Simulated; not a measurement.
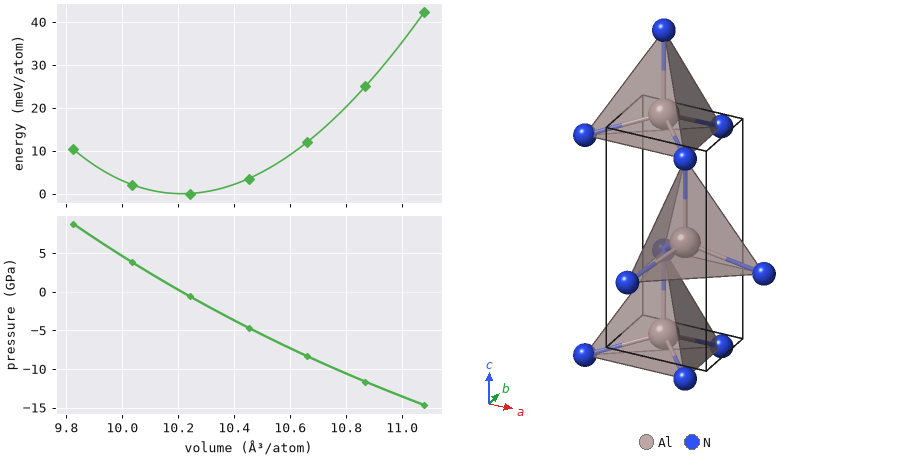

The plot gives the computed energy and pressure against volume for AlN, space group P6_3mc (No. 186). The conventional cell is drawn beside the plot.

Cell as given: a = 3.113 Å, b = 3.113 Å, c = 4.981 Å, α = 90.00°, β = 90.00°, γ = 120.00°; 4 atoms.

Method: plane-wave DFT, no spin polarisation; energies at scaled volumes of the given cell, shape and fractions fixed, counted from the fit's minimum, third-order Birch-Murnaghan fit. Level: LDA.

- k mesh: 10×10×6
- occupations: Fermi–Dirac
- smearing width: 0.05 eV
- potentials: built-in PAW
- wave cutoff: 420 eV
- density cutoff: 1680 eV

The numbers behind the figure:

```tsv
volume (Å³/atom)	energy (meV/atom)	pressure (GPa)
9.82	10.38	8.82
10.03	2.15	3.88
10.24	0.05	-0.60
10.45	3.52	-4.65
10.66	12.00	-8.32
10.87	25.06	-11.63
11.08	42.23	-14.64
```

Keep in mind: shape and atomic fractions are frozen while scaling, which makes layered, chain and framework solids too stiff.

Timing: the LDA equation of state behind this (4 atoms in its input) took 12 s on 2 threads of Arm Neoverse V1. The host was shared with other jobs. The program was a development build.
